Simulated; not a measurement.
# Calculations on ZrH

Part 1: One mode

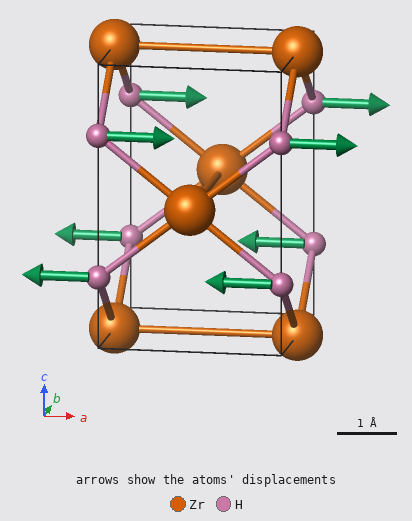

One vibrational mode of a crystal of ZrH at the zone centre. The green arrows give the relative displacements of the atoms. Style: ball-and-stick. Shown: the cell of the calculation, slightly off an axis.

Computed with DFT PBEsol, scalar-relativistic, plane waves, PAW.

Input file:
```yaml
crystal:
  lattice:
    - [3.1914260948, 0.0, 0.0]
    - [0.0, 3.1914260948, 0.0]
    - [0.0, 0.0, 4.9958685874]
  atoms:
    - { symbol: Zr, position: [0.0, 0.5, 0.0] }
    - { symbol: Zr, position: [0.5, 0.0, 0.5] }
    - { symbol: H, position: [0.0, 0.0, 0.75] }
    - { symbol: H, position: [0.0, 0.0, 0.25] }
basis:
  ecutwfc: 420
kpoints:
  mp_grid: { grid: [14, 14, 8] }
hamiltonian:
  xc: pbesol
scf:
  occupations: { method: fermi_dirac, width: 0.15 }
output:
  eigenvalues: true
phonons:
  method: dfpt
  eigenvectors: true
```

Launched with:
```bash
dft run input.yaml --threads 1 --pin off --max-ram 3072MiB --backend cpu --events-out ev --progress --plain --runs-dir out
```

The frequencies depend somewhat on the k-mesh and the smearing.

Question: Give the symmetry, activity and frequency of this mode.

Answer: This is the E_g mode (doubly degenerate; one member of the set is drawn) at 1268 cm⁻¹, optical level 5 of 6, counted from below, Raman-active by symmetry. The Zr atoms stay at rest; all motion is along a; atoms of one kind move against one another, with no net shift of their sublattice; it stretches the shortest H–Zr bonds (2.03 Å).

Part 2: Softest mode

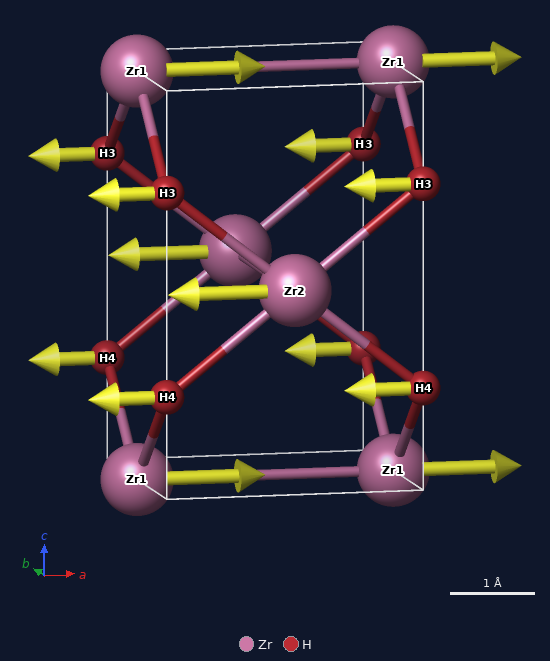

The lowest optical mode of a crystal of ZrH at 0.98 times its rest volume, space group P4₂/mmc (No. 131), at the zone centre. Displacements are drawn as yellow arrows; their common scale and sign are arbitrary. A ball-and-stick model of the cell of the calculation, seen slightly off an axis.

Method: DFT PBEsol, scalar-relativistic, plane waves, PAW.

Input file:
```yaml
crystal:
  lattice:
    - [3.1658579559, 0.0, 0.0]
    - [0.0, 3.1658579559, 0.0]
    - [0.0, 0.0, 4.9753520315]
  atoms:
    - { symbol: Zr, position: [0.0, 0.5, 0.0] }
    - { symbol: Zr, position: [0.5, 0.0, 0.5] }
    - { symbol: H, position: [0.0, 0.0, 0.75] }
    - { symbol: H, position: [0.0, 0.0, 0.25] }
basis:
  ecutwfc: 420
kpoints:
  mp_grid: { grid: [14, 14, 8] }
hamiltonian:
  xc: pbesol
scf:
  occupations: { method: fermi_dirac, width: 0.15 }
output:
  eigenvalues: true
phonons:
  method: dfpt
  eigenvectors: true
```

Command:
```bash
dft run input.yaml --threads 1 --pin off --max-ram 3072MiB --backend cpu --events-out ev --progress --plain --runs-dir out
```

The frequencies depend somewhat on the k-mesh and the smearing.

Question: Is the structure stable against all modes at this point?

Answer: Yes: this softest mode has a real frequency, and so have all others here. That speaks for this wave vector alone: the rest of the zone wasn't checked in this run. This is the E_u mode (doubly degenerate; one member of the set is drawn) at 145 cm⁻¹, the lowest optical level, infrared-active by symmetry. All motion is along a; it mainly bends the Zr–Zr, H–Zr bonds. The crystal is a metal, so free carriers screen the infrared response.

Part 3: Softest mode

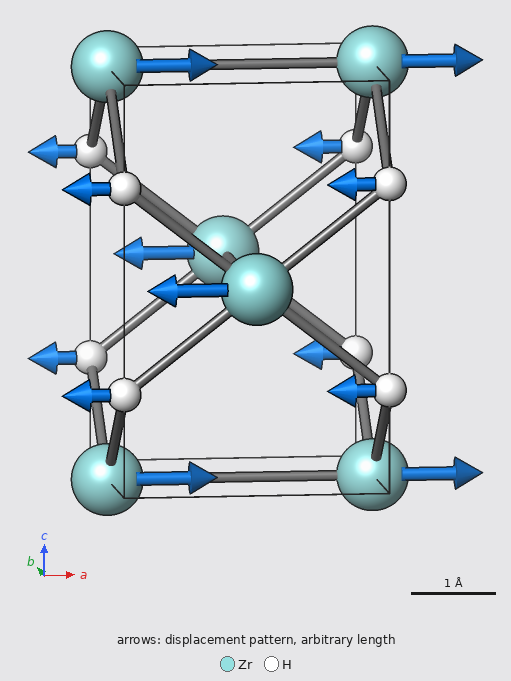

The lowest optical mode of a crystal of ZrH at 1.02 times its rest volume, space group P4₂/mmc (No. 131), at the zone centre. Displacements are drawn as blue arrows; their common scale and sign are arbitrary. A ball-and-stick model of the cell of the calculation, seen from a free direction.

These are results of an electronic-structure code, DFT PBEsol, scalar-relativistic, plane waves, PAW, not measurements.

Input
```yaml
crystal:
  lattice:
    - [3.2166920298, 0.0, 0.0]
    - [0.0, 3.2166920298, 0.0]
    - [0.0, 0.0, 5.0160492889]
  atoms:
    - { symbol: Zr, position: [0.0, 0.5, 0.0] }
    - { symbol: Zr, position: [0.5, 0.0, 0.5] }
    - { symbol: H, position: [0.0, 0.0, 0.75] }
    - { symbol: H, position: [0.0, 0.0, 0.25] }
basis:
  ecutwfc: 420
kpoints:
  mp_grid: { grid: [14, 14, 8] }
hamiltonian:
  xc: pbesol
scf:
  occupations: { method: fermi_dirac, width: 0.15 }
output:
  eigenvalues: true
phonons:
  method: dfpt
  eigenvectors: true
```

Command:
```bash
dft run input.yaml --threads 1 --pin off --max-ram 3072MiB --backend cpu --events-out ev --progress --plain --runs-dir out
```

The frequencies depend somewhat on the k-mesh and the smearing.

Question: Is the structure stable against all modes at this point?

Answer: Yes: this softest mode has a real frequency, and so have all others here. That speaks for this wave vector alone: the rest of the zone wasn't checked in this run. This is the E_u mode (doubly degenerate; one member of the set is drawn) at 140 cm⁻¹, the lowest optical level, infrared-active by symmetry. All motion is along a; it mainly bends the Zr–Zr, H–Zr bonds. The crystal is a metal, so free carriers screen the infrared response.

Run times: 3 timed runs behind this (PBEsol phonon) took 2.1 min of wall time each, on one thread of Arm Neoverse V2. The hosts were shared, so the times are rough. The program was a development build.
